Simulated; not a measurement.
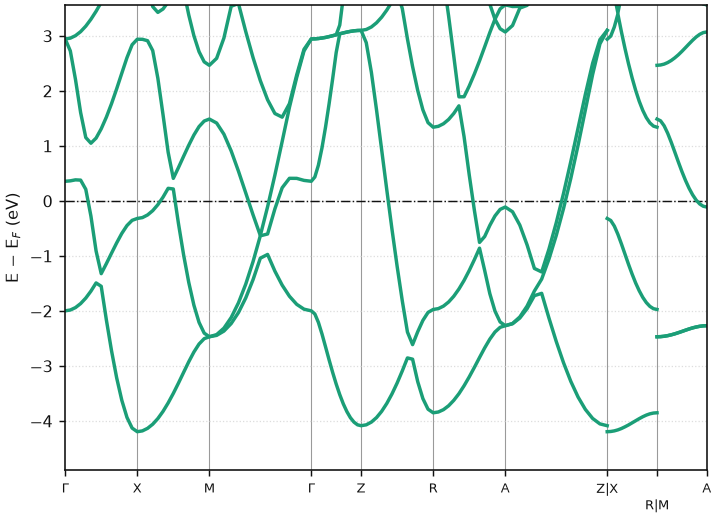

Simulated data, not a measurement (program: the program).

Band structure. Energies are counted from the Fermi level.

Question: What lattice type does the k path imply?

Answer: A primitive tetragonal lattice: the path Γ–X–M–Γ–Z–R–A–Z|X–R|M–A runs through the special points of its Brillouin zone.

Input of the run:

```
crystal:
  lattice:
    - [3.4237628988, 0.0, 0.0]
    - [0.0, 3.4237628988, 0.0]
    - [0.0, 0.0, 4.9547023534]
  atoms:
    - { symbol: Na, position: [0.5, 0.5, 0.5] }
    - { symbol: Bi, position: [0.0, 0.0, 0.0] }
basis:
  ecutwfc: 420
kpoints:
  mp_grid: { grid: [12, 12, 10] }
  band_path:
    path:
      - [[0.0, 0.0, 0.0], [0.0, 0.5, 0.0], [0.5, 0.5, 0.0], [0.0, 0.0, 0.0], [0.0, 0.0, 0.5], [0.0, 0.5, 0.5], [0.5, 0.5, 0.5], [0.0, 0.0, 0.5]]
      - [[0.0, 0.5, 0.0], [0.0, 0.5, 0.5]]
      - [[0.5, 0.5, 0.0], [0.5, 0.5, 0.5]]
    npoints: 14
hamiltonian:
  xc: pbe
scf:
  occupations: { method: gaussian, width: 0.1 }
output:
  forces: true
  stress: true
  eigenvalues: true
  populations: true
  dos: { projected: true, de: 0.02, nscf_kmesh: { grid: [18, 18, 15] } }
  bader: true
```

Question: Does this material conduct, going by its bands?

Answer: A metal: 2 bands cross the Fermi level along this path.

Question: Which levels at M lie nearest to the Fermi level?

Answer: At M the nearest levels lie 2.47 eV below and 1.49 eV above the Fermi level.

Spin-orbit coupling is left out, which matters for Bi.

Time and hardware: a run of the PBE single point behind this (2 atoms in its input) took 37 s (wall time) on one thread (processor not recorded). Command: `dft run input.yaml --threads 1 --pin off --max-ram 2560MiB --backend cpu --events-out ev --progress --plain --runs-dir out`. The program was a development build.
